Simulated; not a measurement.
Structure data:

```
CELL_PARAMETERS angstrom
4.00416 0.00000 0.00000
-2.00208 3.46771 0.00000
0.00000 0.00000 12.99505
ATOMIC_POSITIONS crystal
Ge 0.00000 0.00000 0.15285
Ge 0.00000 0.00000 0.34138
Ge 0.00000 0.00000 0.65862
Ge 0.00000 0.00000 0.84715
Ge 0.33333 0.66667 0.08945
Ge 0.66667 0.33333 0.40477
Ge 0.66667 0.33333 0.59523
Ge 0.33333 0.66667 0.91055
```

Question: What does this file describe?

Answer: The element is germanium. The lattice is primitive hexagonal and the space group P-6m2 (No. 187). The cell holds eight atoms. The Ge atoms are each bonded to four Ge in a tetrahedral arrangement at 2.32 to 2.47 Å. The bonds build a three-dimensional framework.

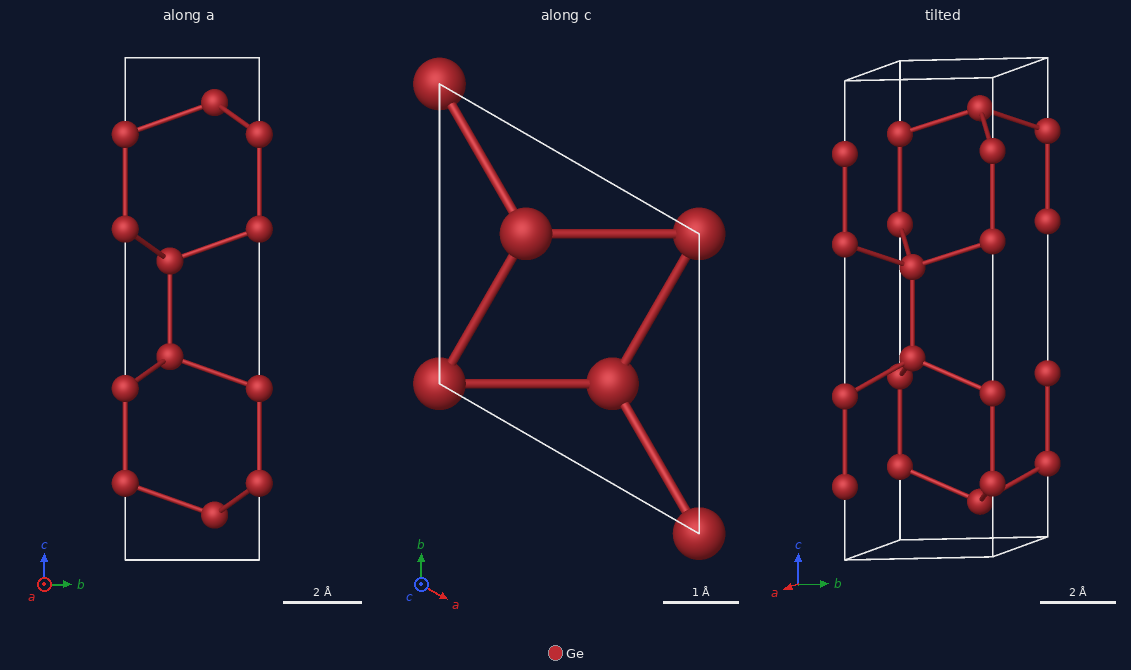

Shown here is a ball-and-stick view of the crystal, taken along the a axis, along the c axis and slightly off an axis. The edges of the conventional unit cell are marked.

The cell started as a structure listed in the Materials Project. The cell was then strained or its atoms displaced on purpose. The program was used for an electronic-structure calculation on it.

At this level of theory the run's own cell isn't at rest (force components up to 1.3 eV/Å), so its distances can differ from those at equilibrium, the more so the softer the solid.

The PBEsol single point behind this (8 atoms in its input) took 22 s on 2 threads of Arm Neoverse V1, with a peak memory of 0.58 GiB. Launch command: `dft run input.yaml --threads 2 --pin off --max-ram 5120MiB --backend cpu --events-out ev --progress --plain --runs-dir out`. The host was shared, so the time is rough. The program was a development build.
